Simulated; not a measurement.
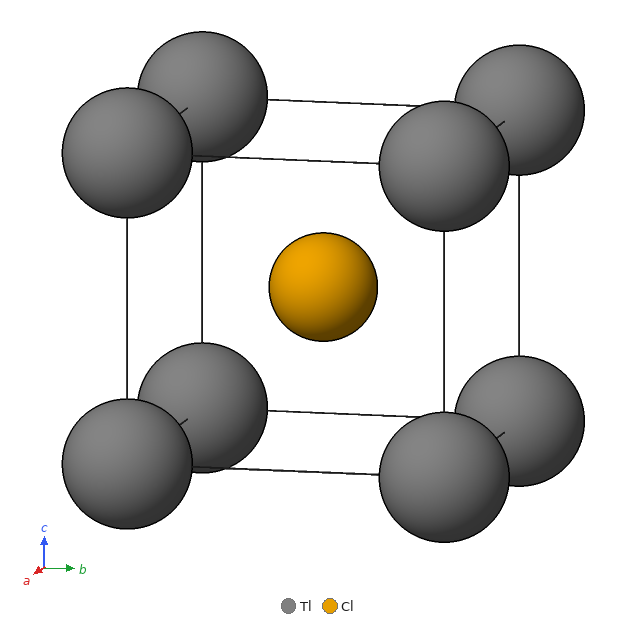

A spheres-only rendering, viewed slightly off an axis. The frame is the conventional unit cell; atoms at its boundary are shown with their periodic copies.

TlCl, space group P4/mmm (No. 123), a = 3.89 Å, b = 3.89 Å, c = 3.78 Å, α = 90.00°, β = 90.00°, γ = 90.00°.

Level of theory and settings: DFT PBEsol, scalar-relativistic, plane waves, PAW, plane-wave cutoff 420 eV, k-points on an 8×8×8 grid, Gaussian smearing of 0.05 eV, no spin polarisation.

Question: What is the electronic character?

Answer: A semiconductor at this level, with a gap of 1.83 eV on the k-mesh (the true edges may lie between mesh points, so the gap can be somewhat smaller).

Question: Which way would the volume go on relaxing?

Answer: The computed pressure is -1.7 GPa (stretched: it would shrink).

The starting point was a structure as deposited in the Crystallography Open Database. The cell was then strained or its atoms displaced on purpose. It was the input of a calculation with the program.

Timing: the PBEsol single point behind this (2 atoms in its input) needed 2.5 s (wall time) on one thread (processor not recorded). The program was a development build.
